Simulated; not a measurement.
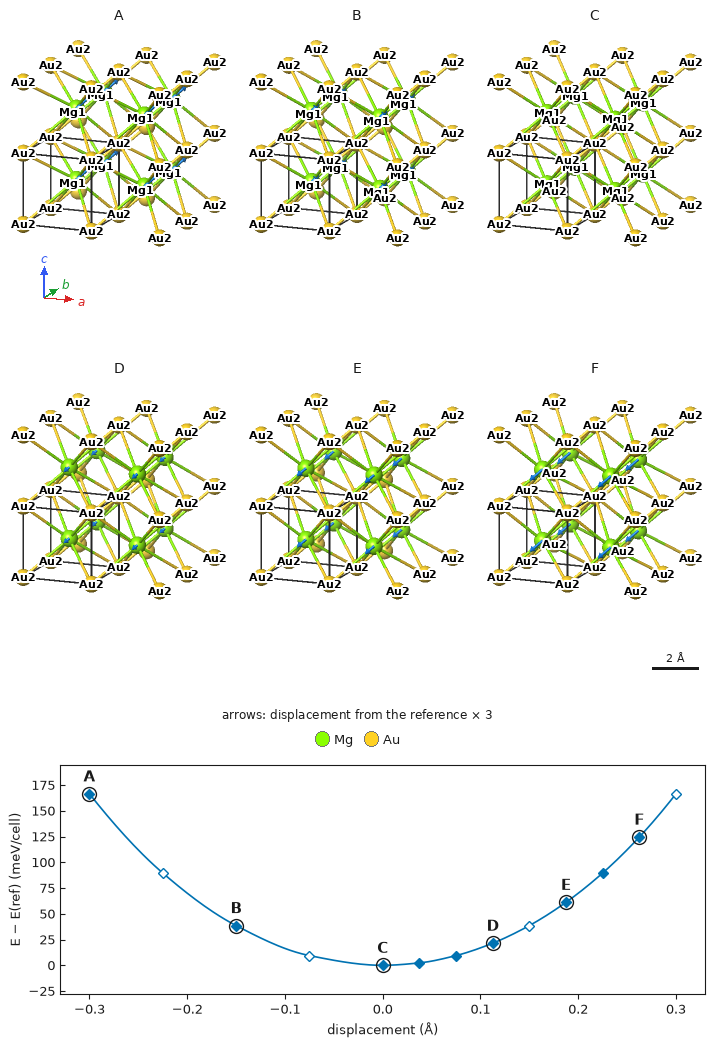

A scan of crystalline MgAu (Pm-3m): the whole Mg sublattice is shifted rigidly, towards the nearest copy of atom 2 (Au) at 2.822 Å, all else fixed. The lettered frames are marked on the plot. Hollow markers are points alike by symmetry, not computed again. A ball-and-stick model of the cell of the calculation, repeated 2 × 2 × 2 with one cell outlined, seen from a free direction. Blue arrows: displacements from the reference.

Method: DFT r2SCAN, scalar-relativistic, plane waves, PAW. (plane-wave cutoff 500 eV; k-point mesh 14 × 14 × 14; occupations gaussian; smearing width 0.15 eV; no spin polarisation). Energies (free energies at the smearing named) are counted from the cell as listed in its source, which wasn't relaxed.

### Describe the profile.

The lowest computed point lies at the displacement 0.00 Å (0.0 meV/cell). The end points stand at 166.4 meV/cell (−0.30 Å) and 166.4 meV/cell (0.30 Å). A fit over the points gives a curvature at zero of about 3.4 eV/Å² per cell. The well is symmetric. At the highest point the shortest interatomic distance is 2.52 Å, against 2.82 Å in the reference. The distortion takes the space group from Pm-3m to R3m.

The computed points:

```
displacement (Å)  E − E(ref) (meV/cell)
         −0.3000                  166.4
         −0.2250                   89.6
         −0.1500                   38.6
         −0.0750                    9.5
          0.0000                    0.0
          0.0375                    2.4
          0.0750                    9.5
          0.1125                   21.5
          0.1500                   38.6
          0.1875                   61.2
          0.2250                   89.6
          0.2625                  124.5
          0.3000                  166.4
```

Points that are alike by symmetry were computed once.

Time and hardware: 9 of the runs behind this (r2SCAN single point; inputs of 2 atoms) took 8.6 to 26 s of wall time each (median 25 s), on one thread of Arm Neoverse V2. Launch command: `dft run input.yaml --threads 1 --pin off --max-ram 2560MiB --backend cpu --events-out ev --progress --plain --runs-dir out`. The hosts were shared with other jobs. The program was a development build.
